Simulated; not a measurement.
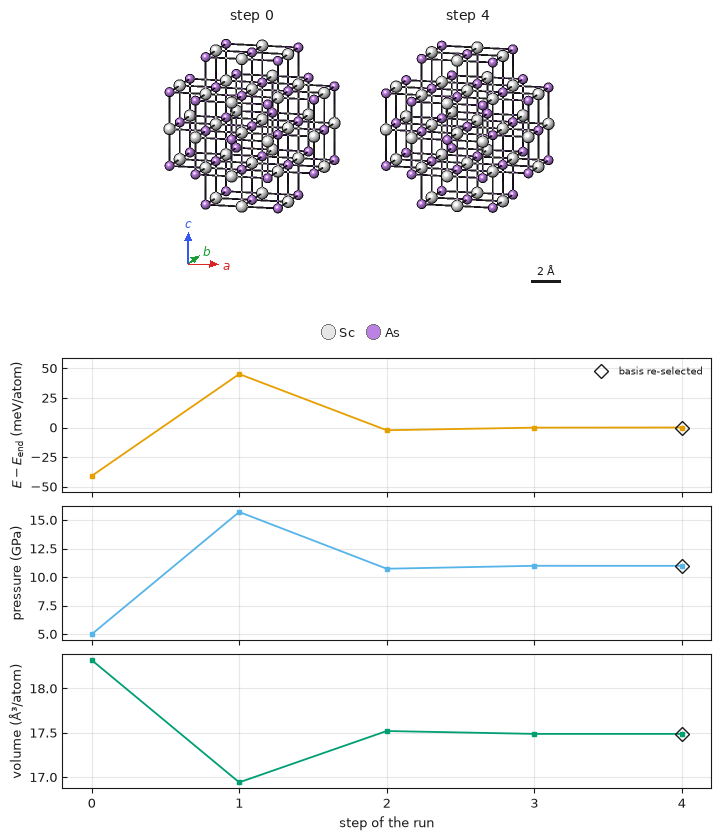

First and last geometry of a relaxation of crystalline ScAs (set up in Fm-3m), with the history of the run. The picture is a ball-and-stick view of the conventional cell (4 times the calculation's cell), seen slightly off an axis. Lengths and directions refer to the drawn axes.

Case: relaxed at 11 GPa.

These are results of DFT LDA, scalar-relativistic, plane waves, PAW, not measurements.

The input:
```yaml
crystal:
  lattice:
    - [0.0, 2.6361919667, 2.6361919667]
    - [2.6361919667, 0.0, 2.6361919667]
    - [2.6361919667, 2.6361919667, 0.0]
  atoms:
    - { symbol: Sc, position: [0.0, 0.0, 0.0] }
    - { symbol: As, position: [0.5, 0.5, 0.5] }
basis:
  ecutwfc: 420
kpoints:
  mp_grid: { grid: [14, 14, 14] }
hamiltonian:
  xc: lda
scf:
  occupations: { method: fermi_dirac, width: 0.15 }
output:
  forces: true
  stress: true
  eigenvalues: true
relax:
  adjacent_minimum: "off"
  f_tol: 0.001
  max_steps: 60
  cell: { stress_tol: 0.02, p_target: 11.0 }
```

Run as
```bash
dft run input.yaml --threads 1 --pin off --max-ram 1228MiB --backend cpu --events-out ev --progress --plain --runs-dir out
```

Read the history and describe the run.

It converged. The energy rises by 40.9 meV per atom in 3 accepted moves (4 points after the start). With the target pressure of 11 GPa, the enthalpy E + pV changes by −16.2 meV per atom. All forces vanish by symmetry, so only the cell relaxes. Pressure: 4.99 GPa at the start and 10.99 GPa at the end. The SCF was repeated once at an unchanged geometry on a basis and grid sized afresh for the cell, which shifted the energy by 0.1 meV per atom at most. The atoms keep their places relative to the cell (all moves are under 0.005 Å). The drawn cell changes as follows: a = b = c 5.272 → 5.191 Å (−1.5 %); the volume changes by −4.5 %. Near-neighbour distances that change, for instance: Sc1–As2 2.636 → 2.596 Å. The space group stays Fm-3m (No. 225).

Cost: the LDA cell relaxation behind this (2 atoms in its input) took 46 s on one thread (processor not recorded). The program was a development build.
